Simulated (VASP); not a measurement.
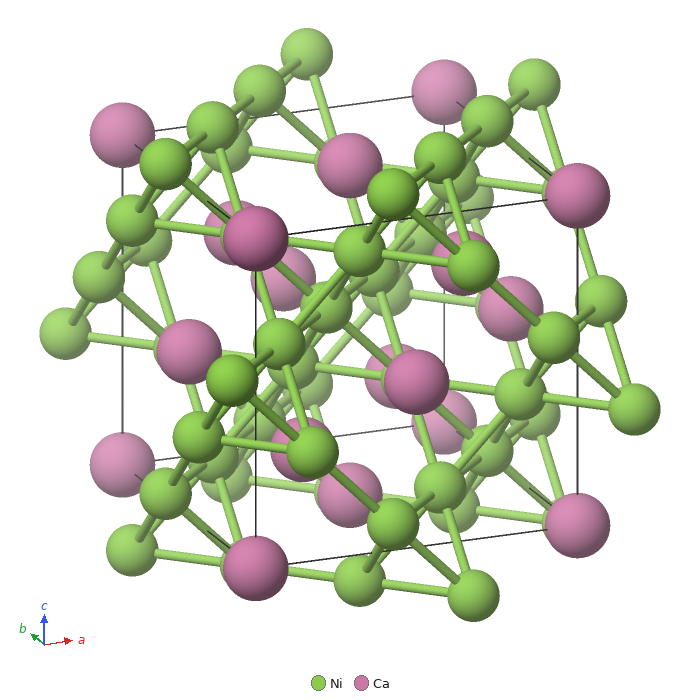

System CaNi₂ (space group Fd-3m, No. 227); source of the atomic positions: coordinates from a relaxation with VASP Kohn-Sham DFT of a periodic cell, PBE, VASP PAW PBE potentials, minimal, release 54 (VASP).

Bonds are taken as Ni–Ni below 2.9 Å; Ca is left out of the net, as the electropositive filling of the structure; no other contact counts. Simplification: prune 0- and 1-connected atoms, fold 2-connected ones into links.

**What kind of net remains, and which atoms are its nodes?**

A uninodal 6-connected, three-periodic net: Ni is a 6-connected node.

**Does the net have a name?**

It is the crs net, known from the B net of the cubic Laves phase and of pyrochlore.

**Is the net interpenetrated?**

It is a single net, without interpenetration.

**How many nodes does the smallest cycle have?**

Three.

**Give the point symbol of each node (shortest cycle at each angle).**

Ni: 3⁶·6⁶·7³.

The simplified net, drawn on the atoms' positions. Nodes are coloured by element. Short stubs are edges that leave the cut-out.

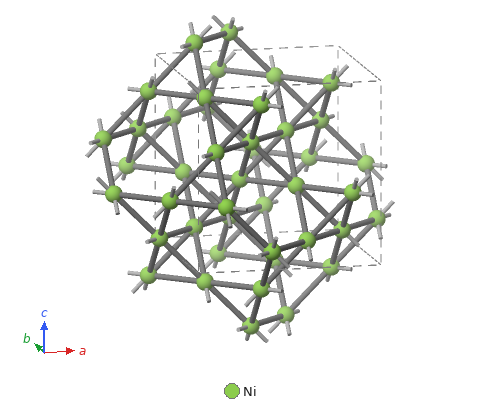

The PBE cell relaxation behind this (6 atoms in its input) took 16 min of wall time on one MPI rank of Intel Xeon Platinum 8488C (Sapphire Rapids). The command was `mpirun -np 1 vasp_std > vasp.out`. The host was shared, so the time is rough.
